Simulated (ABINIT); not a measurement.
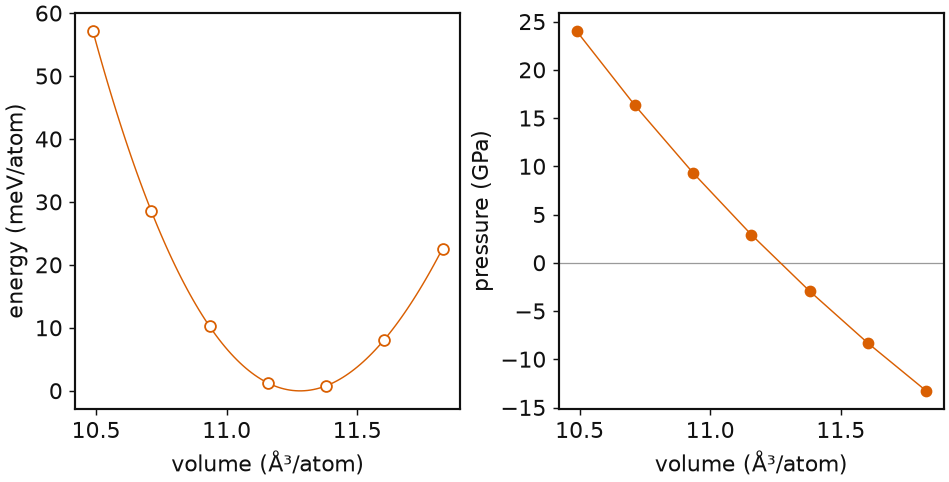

Plotted: energy and pressure against volume for NbC, space group Fm-3m (No. 225).

The given structure:
```xyz
2
Lattice="0.0000 2.2346 2.2346 2.2346 0.0000 2.2346 2.2346 2.2346 0.0000" Properties=species:S:1:pos:R:3 pbc="T T T"
Nb    0.0000    0.0000    0.0000
C     2.2346    2.2346    2.2346
```

Method: plane-wave DFT, no spin polarisation; energies at scaled volumes of the given cell, shape and fractions fixed, counted from the fit's minimum, third-order Birch-Murnaghan fit (ABINIT 10.8.3). Level: BP86 with D2.

k mesh 10×10×10; occupations Fermi–Dirac; smearing width 0.05 eV; potentials JTH PAW PBE v2.0; wave cutoff 544.2 eV; program settings ecut fine grid 1088.46 eV.

> Give the fitted equation-of-state parameters.

A third-order Birch–Murnaghan fit gives V0 = 11.28 Å³/atom, B0 = 295 GPa and B′ = 3.5.

> What does the pressure do across the range?

It falls from 24.05 GPa at volume 10.49 Å³/atom to −13.26 GPa at 11.83 Å³/atom, and changes sign near 11.27 Å³/atom.

Note: pressures at fixed basis lie under the slope of the energies.

The BP86+D2 equation of state behind this (2 atoms in its input) took 83 s (wall time) on one thread of Arm Neoverse V2. The command was `abinit run.abi > log 2>&1`. The host was shared, so the time is rough.
